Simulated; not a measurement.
## A series of single points on Bi2Se3

System: Bi2Se3 (5 atoms in the cell).
Method: DFT LDA, scalar-relativistic, plane waves, PAW, no spin polarisation.

The 8 runs differ only in the geometry, by a shift of atoms along one path in a fixed cell. The shift s is measured from run 5: Se5 moves along the Cartesian direction (−0.67, −0.39, 0.63), and Se3 and Se4 with it in fixed proportion. The structure derives from an entry of the Crystallography Open Database.

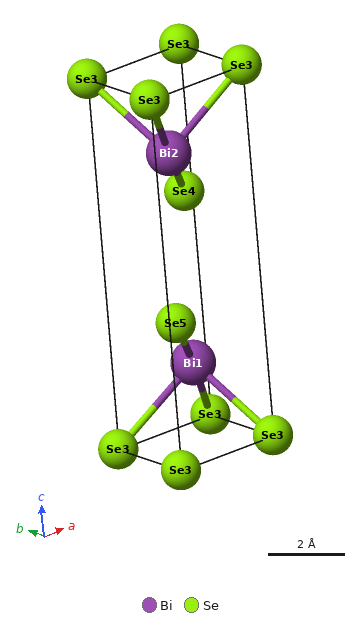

Figure 1. The structure of run 5 (ball-and-stick view of the reduced cell, seen slightly off an axis; atoms are numbered from 1 in the order of the input).

**Input of run 5**
```yaml
crystal:
  lattice:
    - [2.0714992968, 1.1959806766, 9.54533]
    - [-2.0714992968, 1.1959806766, 9.54533]
    - [0.0, -2.3919613533, 9.54533]
  atoms:
    - { symbol: Bi, position: [0.4008, 0.4008, 0.4008] }
    - { symbol: Bi, position: [0.5992, 0.5992, 0.5992] }
    - { symbol: Se, position: [-0.0073079428, 0.0048882235, 0.0048882235] }
    - { symbol: Se, position: [0.2043920572, 0.2165882235, 0.2165882235] }
    - { symbol: Se, position: [0.7809920572, 0.7931882235, 0.7931882235] }
basis:
  ecutwfc: 350.0
kpoints:
  mp_grid: { grid: [6, 6, 6] }
hamiltonian:
  xc: lda
scf:
  occupations: { method: gaussian, width: 0.03 }
output:
  forces: true
  stress: true
  eigenvalues: true
```

Command:
```bash
dft run input.yaml --threads 1 --pin off --max-ram 2560MiB --backend cpu --events-out ev --progress --plain --runs-dir out
```

Run 6 differs from it as follows:
```diff
-    - { symbol: Se, position: [-0.0073079428, 0.0048882235, 0.0048882235] }
-    - { symbol: Se, position: [0.2043920572, 0.2165882235, 0.2165882235] }
-    - { symbol: Se, position: [0.7809920572, 0.7931882235, 0.7931882235] }
+    - { symbol: Se, position: [-0.0121799047, 0.0081470391, 0.0081470391] }
+    - { symbol: Se, position: [0.1995200953, 0.2198470391, 0.2198470391] }
+    - { symbol: Se, position: [0.7761200953, 0.7964470391, 0.7964470391] }
```

**Results, with one run withheld**

```csv
run,shift s of Se5 (Å),"free energy per atom, from the lowest run given (meV)",pressure (GPa),gap on the mesh (eV),force along the path (eV/Å)
1,−0.1375,7.43,−1.67,0.32,0.775
2,−0.0875,1.72,−1.79,0.18,0.372
3,−0.0250,0.00,−1.83,0.11,−0.090
4,−0.0125,0.34,−1.82,0.13,−0.182
5,0.0000,0.91,−1.81,0.15,−0.276
6,0.0250,?,?,?,?
7,0.0375,4.07,−1.74,0.25,−0.569
8,0.0500,5.62,−1.71,0.29,−0.671
```

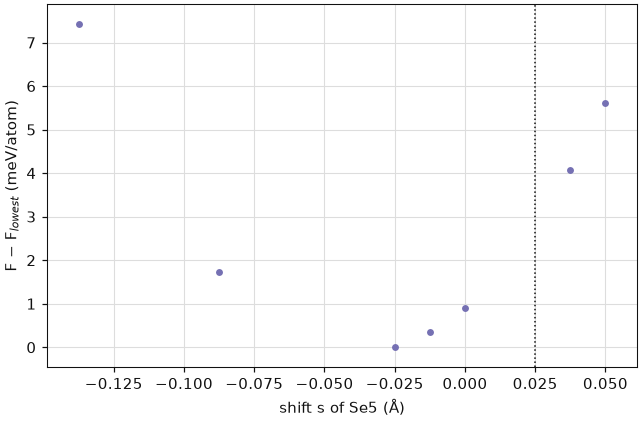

Figure 2. Free energy per atom of the runs given; the dotted line marks run 6.

Estimate the energy of run 6 from the others.

A cubic polynomial in the coordinate, fitted to the 7 runs given, misses them by at most 0.02 meV per atom. With x = s + 0.0250, it reads F = −0.02149 + 19.153 x + 750.41 x² − 74.255 x³ (meV per atom). At run 6 it gives 2.80 meV per atom, and the run itself gives 2.77. The slope of the fit gives a force −dF/ds of −0.468 eV/Å along the path (summed over the atoms that move), and the printed forces give −0.470 eV/Å. The fit has its minimum at s = −0.0377 Å. The gap on the mesh lies between 0.11 eV (run 3) and 0.32 eV (run 1); run 6 has 0.22 eV. These are gaps of this functional on this mesh, which can miss the band edges; they aren't the measured gap.

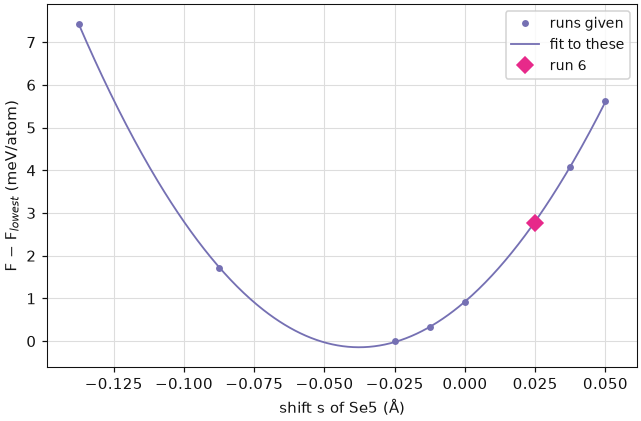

Figure 3. The fit and the withheld run.

**Output, shortened to warnings, some set-up lines, iterations and results (run 6)**
```
Warning: basis.ecutwfc = 350 eV is below the records' recommended 420 eV, and the density's cutoff is lower with it unless basis.ecutrho_ratio is high enough to keep the records' density cutoff: compare with a run at a higher cutoff
Basis set: ecut = 350 eV, 2123 PW (Γ), FFT grids on a1−a3, a2−a3, a3
Symmetry: 2 space group operations
k-points: 68 of 216 (time reversal used)
Initial density: superposition of atomic densities (neutral atoms: chi_scale 0, normalization atom), corrected by the library's trained network
[...]
SCF iter   1: F=—  HF=-40323.279209 eV  |F-HF|=—  |Δ(HF+E_count)|=         —  Δρ=4.41e-3  dr2=4.09e-2  ethr=1.77e-3  ⟨swp⟩=7.4  Hψ=12734  notcnv=0  defer=19
SCF iter   2: F=—  HF=-40323.270870 eV  |F-HF|=—  |Δ(HF+E_count)|=   8.34e-3  Δρ=2.50e-3  dr2=8.02e-3  ethr=5.25e-5  ⟨swp⟩=2.0  Hψ=4195  notcnv=0  defer=110
SCF iter   3: F=—  HF=-40323.269664 eV  |F-HF|=—  |Δ(HF+E_count)|=   1.21e-3  Δρ=1.27e-3  dr2=2.34e-3  ethr=1.03e-5  ⟨swp⟩=1.7  Hψ=3296  notcnv=0  defer=42
SCF iter   4: F=—  HF=-40323.269263 eV  |F-HF|=—  |Δ(HF+E_count)|=   4.00e-4  Δρ=2.29e-4  dr2=1.36e-4  ethr=3.00e-6  ⟨swp⟩=2.4  Hψ=5022  notcnv=0  defer=42
SCF iter   5: F=—  HF=-40323.269233 eV  |F-HF|=—  |Δ(HF+E_count)|=   3.00e-5  Δρ=8.54e-5  dr2=1.02e-5  ethr=1.74e-7  ⟨swp⟩=2.0  Hψ=5063  notcnv=0  defer=42
SCF iter   6: F=—  HF=-40323.269232 eV  |F-HF|=—  |Δ(HF+E_count)|=   1.53e-6  Δρ=1.80e-5  dr2=8.34e-7  ethr=1.31e-8  ⟨swp⟩=2.1  Hψ=5663  notcnv=0  defer=42
SCF iter   7: F=—  HF=-40323.269232 eV  |F-HF|=—  |Δ(HF+E_count)|=   5.01e-8  Δρ=7.19e-6  dr2=1.26e-7  ethr=1.28e-10  ⟨swp⟩=7.9  Hψ=15548  notcnv=0
SCF iter   8: F=-40323.269232 eV  HF=-40323.269232 eV  |F-HF|=5.17e-10  |Δ(HF+E_count)|=   2.27e-8  Δρ=2.34e-6  dr2=1.14e-8  ethr=1.28e-10  ⟨swp⟩=4.0  Hψ=11369  notcnv=0
SCF 1 converged in 8 iterations: F = -40323.269232 eV  dr2 = 1.14e-8
SCF converged after 8 iterations
Free energy (F): -40323.269232 eV
Harris-Foulkes:  -40323.269232 eV  (|F-HF|=5.17e-10)
Internal energy: -40323.269232 eV  (E = F + TS)
E sigma→0 (E₀):  -40323.269232 eV
Fermi energy:    8.796120 eV
--- Per-component energies (eV) ---
  E_band       = -1368.015688
  E_kinetic    = 960.618307
  E_local      = -10396.026123  (includes V_loc(G=0)·N_el)
  E_nonlocal   = -636.146347
  E_hartree    = 4613.536960
  E_xc         = -613.068831
  E_vxc        = -586.086402  (∫ρ·V_xc dr)
  E_paw        = -26185.661095  (= ΣΔE_a)
  E_vpaw       = 62.550083  (= ΣTr[D̂ρ^β])
  E_aug_tail   = -0.000769  (compensation charges beyond the density's cutoff)
  E_ewald      = -8073.163651
  E_core_change = 6.642317  (= ΣΔE_core)
  E_smearing   = -0.000000  (= −TS)
  E_closure    = -0.000000  (closes the sum)
  Σ components = -40323.269232   (vs F -40323.269232, Δ=0.00e0)
--- Forces (eV/Å), atoms counted from 1 ---
  atom   1  Bi    -0.07346510    -0.04241510     0.10571502
  atom   2  Bi    -0.09555355    -0.05516787     0.39992601
  atom   3  Se     0.00966735     0.00558145    -0.12620574
  atom   4  Se     0.09631291     0.05560629    -0.20874933
  atom   5  Se     0.06303734     0.03639463    -0.17070088
  max |Σ_I F_I| component: 1.49e-5 eV/Å
--- Stress (GPa, compression-positive) ---
       -1.676600       0.070086      -0.084456
        0.070086      -1.757528      -0.048760
       -0.084456      -0.048760      -1.871848
  P = ⅓ Tr σ = -1.7687 GPa (-17.687 kbar)
```

Warnings of the run: the cutoff is below the recommended one. Spin–orbit coupling is left out, which matters for Bi.

Cost: 8 timed runs behind this (LDA single point; inputs of 5 atoms) took 28 to 33 s of wall time each (median 29 s), on one thread of Arm Neoverse V2. The hosts were shared, and the program was a development build.
